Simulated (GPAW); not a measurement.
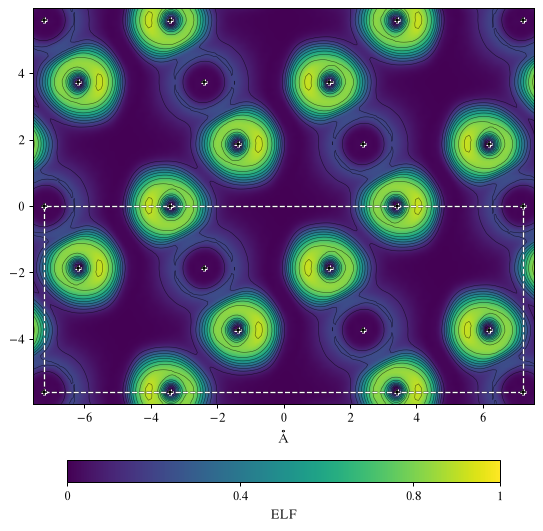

The electron localisation function on a plane through atoms (crosses mark nuclei in the plane).

These are results of GPAW 26.7.0, Kohn-Sham DFT of a periodic cell, PBE, GPAW PAW data sets (gpaw-data 1.2.1), not measurements.

Candidates:
A. SnO2, a = 3.23 Å, b = 3.23 Å, c = 14.40 Å, α = 90.00°, β = 90.00°, γ = 120.00°. Space group R-3m; a structure from a database of computed crystals, not necessarily the ambient phase.
B. BiTe, a = 6.47 Å, b = 6.47 Å, c = 6.47 Å, α = 90.00°, β = 90.00°, γ = 90.00°. Space group Fm-3m.

> Which system is this?

Candidate A: SnO2 on the (110) plane of the conventional cell, which holds Sn and O. Sn–O (2.13 Å): the ELF peaks at about 0.85 in the valence shell of O, 0.6 Å from its nucleus, and is about 0.25 at the midpoint; no shared electron pair shows on this line.

Wall time of the runs: PBE band structure (2 atoms), 58 s; PBE single point (3 atoms), 3.9 min. They ran on one thread of Arm Neoverse V2. Each time covers all that its run computed. The hosts were shared with other jobs, which can slow a run.
